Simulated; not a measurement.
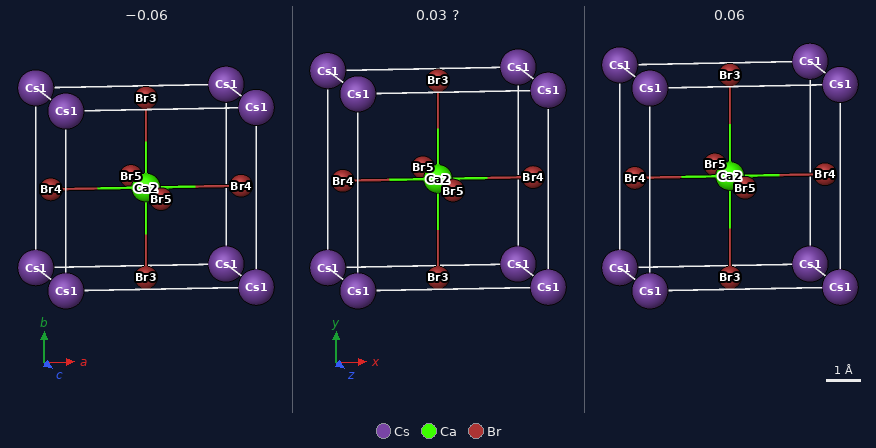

Solid CsCaBr3 (Pm-3m): the cell is strained along y alone, with the atoms kept at their fractional coordinates. x, y and z are the Cartesian axes of the input. A ball-and-stick model of the cell of the calculation, seen along the c axis, with a slight tilt.

Level of theory: DFT LDA, scalar-relativistic, plane waves, PAW. Set-up: plane-wave cutoff 420 eV; k-point mesh 4 × 4 × 4; occupations gaussian; smearing width 0.05 eV; no spin polarisation. Energies (free energies at the smearing named) are counted from the cell as listed in its source, which wasn't relaxed.

```
 strain  ΔE (meV/atom)
−0.0600           −7.9
−0.0450          −10.6
−0.0300           −9.9
−0.0150           −6.2
 0.0000            0.0
 0.0150            8.2
 0.0300              ?
 0.0450           29.2
 0.0525           35.3
 0.0600           41.5
```

Estimate the missing energy from the other rows, and compare with the calculation.

A straight line between the two neighbours gives 18.7 meV/atom. A cubic through the four nearest rows (0.0000, 0.0150, 0.0450, 0.0525) gives, with Lagrange weights, (−0.1429)(0.0) + (0.6000)(8.2) + (1.0000)(29.2) + (−0.4571)(35.3) = 18.0 meV/atom. The calculation gives 18.0 meV/atom, so the cubic is right to the digits shown and the straight line 0.7 meV/atom too high, as the curve bends upwards here.

The whole profile:

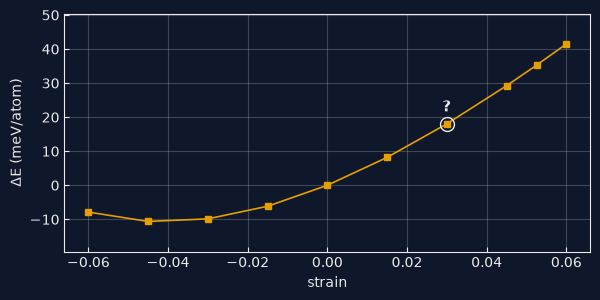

Timing: 10 of the runs behind this (LDA single point; inputs of 5 atoms) took 2.9 to 5.2 s of wall time each (median 4.5 s), on one thread (processor not recorded). The program was a development build.
